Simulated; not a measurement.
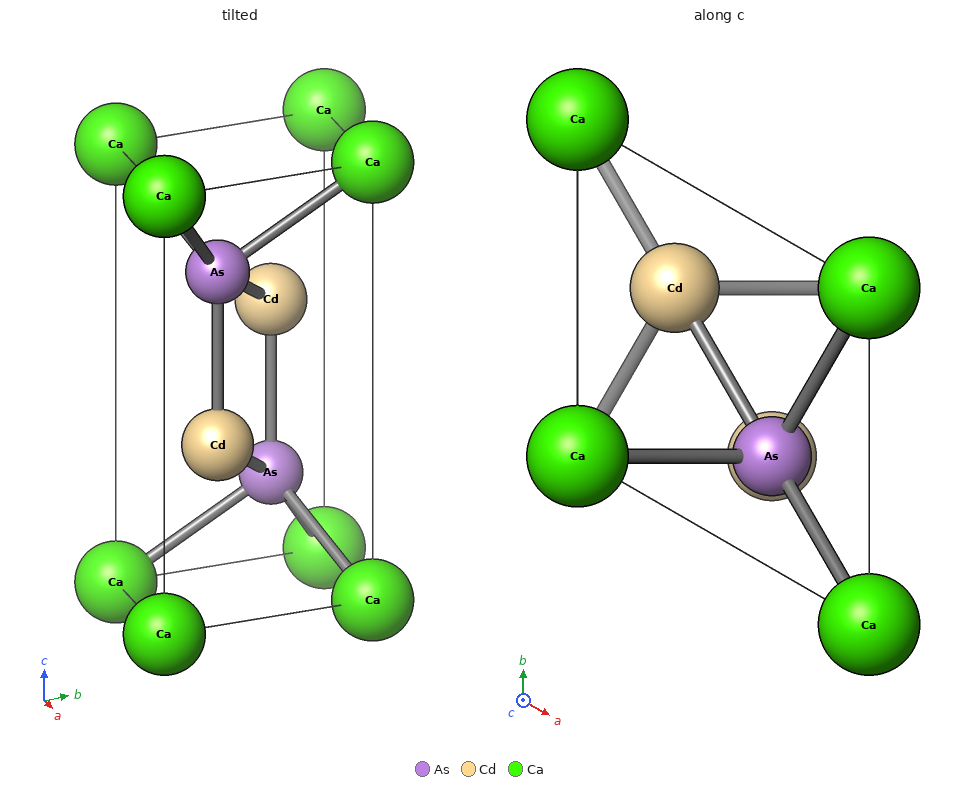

This ball-and-stick model is shown slightly off an axis and along the c axis. The frame is the conventional unit cell; atoms at its boundary are shown with their periodic copies. Cell: a = 4.43 Å, b = 4.43 Å, c = 7.25 Å, α = 90.00°, β = 90.00°, γ = 120.00°.

About the cell: it is a structure as deposited in the Crystallography Open Database, scaled to 102.9 % of the listed volume, and it is unrelaxed. A calculation with the program used it as input.

Q: What is this?

A: It has the composition CaCd2As2. The space group is P-3m1 (No. 164); the lattice is primitive hexagonal. Prototype: CaAl₂Si₂ type. Cell content 1 Ca, 2 Cd, 2 As; Z = 1. Each As atom has four Cd and three Ca (about 2.7 to 2.9 Å to Cd, 3.1 Å to Ca) around it. Around each Cd lie four As in a tetrahedral arrangement at about 2.7 to 2.9 Å. The neighbours of Ca are six As in an octahedral arrangement at about 3.1 Å. With all bonds counted the structure is a three-dimensional framework. Leaving out the bonds to Ca, what remains is CdAs layers parallel to (001).

Calculation details: unnamed code, DFT, PAW plane waves, r2SCAN; plane waves up to 500 eV, 7×7×4 k-points, cold smearing of 0.068 eV, no spin polarisation.

Q: What does the calculation say: metal or gapped?

A: A semiconductor at this level, with a gap of 0.71 eV on the k-mesh.

Q: What are the atomic charges by Bader's partition?

A: Ca +1.47 e; Cd +0.51 e; As -1.24 e.

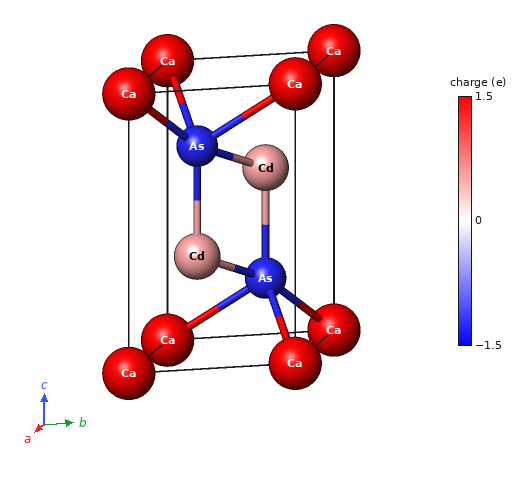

The atoms coloured by those charges. The run's cell of 5 atoms is drawn.

Q: Are forces and stress small enough to call this relaxed?

A: No. The largest force is 0.03 eV/Å. The pressure is -1.1 GPa, so the cell would contract.

Cost: the run behind this (5 atoms in its input) took 62 s of wall time on one thread (processor not recorded). The program was a development build.
